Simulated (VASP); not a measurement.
The VASP input:

POSCAR:
```
HfRu
1.0
    3.2312332436      0.0000000000      0.0000000000
    0.0000000000      3.2312332436      0.0000000000
    0.0000000000      0.0000000000      3.2312332436
Hf Ru
1 1
Direct
    0.0000000000      0.0000000000      0.0000000000
    0.5000000000      0.5000000000      0.5000000000
```

INCAR.step1:
```
SYSTEM = HfRu
  ALGO = Normal
  EDIFF = 1E-6
  ENCUT = 520
  GGA = CA
  ISIF = 2
  ISMEAR = -1
  LASPH = .True.
  LCHARG = .True.
  LMAXMIX = 4
  LREAL = .False.
  LWAVE = .False.
  NBANDS = 19
  NELM = 100
  PREC = Accurate
  SIGMA = 0.15
```

KPOINTS.step1:
```
k-points
0
Gamma
  9 9 9
  0 0 0
```

INCAR.step2:
```
SYSTEM = HfRu
  ALGO = Normal
  EDIFF = 1E-6
  ENCUT = 520
  GGA = CA
  ICHARG = 11
  ISIF = 2
  ISMEAR = -5
  LASPH = .True.
  LCHARG = .False.
  LMAXMIX = 4
  LORBIT = 11
  LREAL = .False.
  LWAVE = .False.
  NBANDS = 19
  NEDOS = 2001
  NELM = 100
  PREC = Accurate
  SIGMA = 0.15
```

KPOINTS.step2:
```
k-points
0
Gamma
  14 14 14
  0 0 0
```

System: CsCl-type HfRu, space group Pm-3m (No. 221), 2 atoms in the cell.

Level of theory: LDA, VASP PAW LDA potentials, release 64 (Hf_pv, Ru_pv), no spin polarisation, no spin-orbit coupling, 9×9×9 k mesh in the self-consistent step, 520 eV cutoff, Fermi-Dirac smearing of 0.15 eV; code VASP 6.6.1.

What does the calculation give for the electronic structure?

It is a metal. The density of states is about 0.37 per eV and cell at the Fermi level (mean within 0.1 eV) and changes fast nearby: within 0.3 eV it runs from 0.35 to 0.8 per eV and cell. By projected weight, the states within 0.3 eV of the Fermi level are Ru (54 %) and Hf (46 %). The tallest peak in the window is at −3.0 eV.

The density of states was taken on a 14×14×14 mesh with the tetrahedron method. Spin-orbit coupling is left out, which matters for Hf. The cell was derived from a database entry in an earlier step, so it needn't be the measured one.

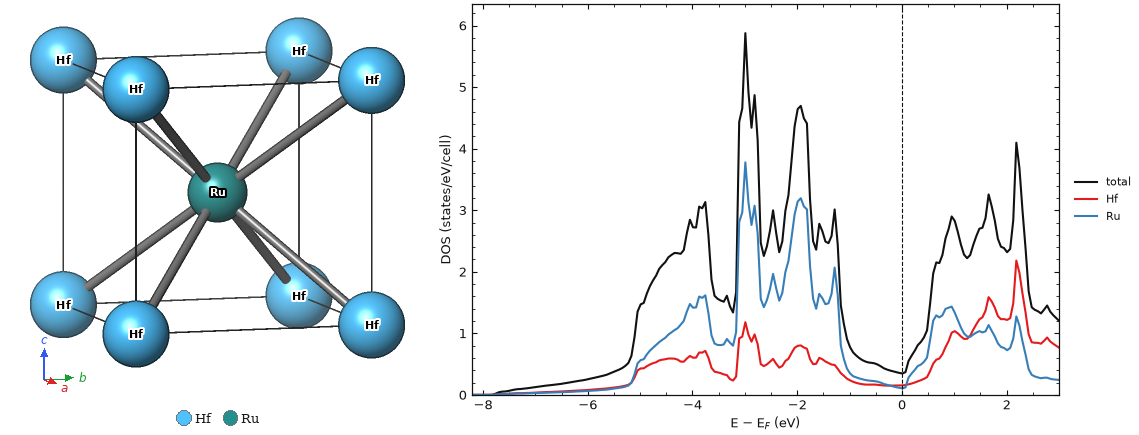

Density of states, beside the structure. Energies are counted from the Fermi level. The partial curves are projected inside the PAW spheres; the rest of the total lies in parts that aren't drawn and between the spheres.

The VASP run behind this (2 atoms in its input) took 38 s on one MPI rank of AMD EPYC 7R13 (Zen 3). The command was `mpirun -np 1 vasp_std > vasp.out`. The host was shared with other jobs, which can slow a run.
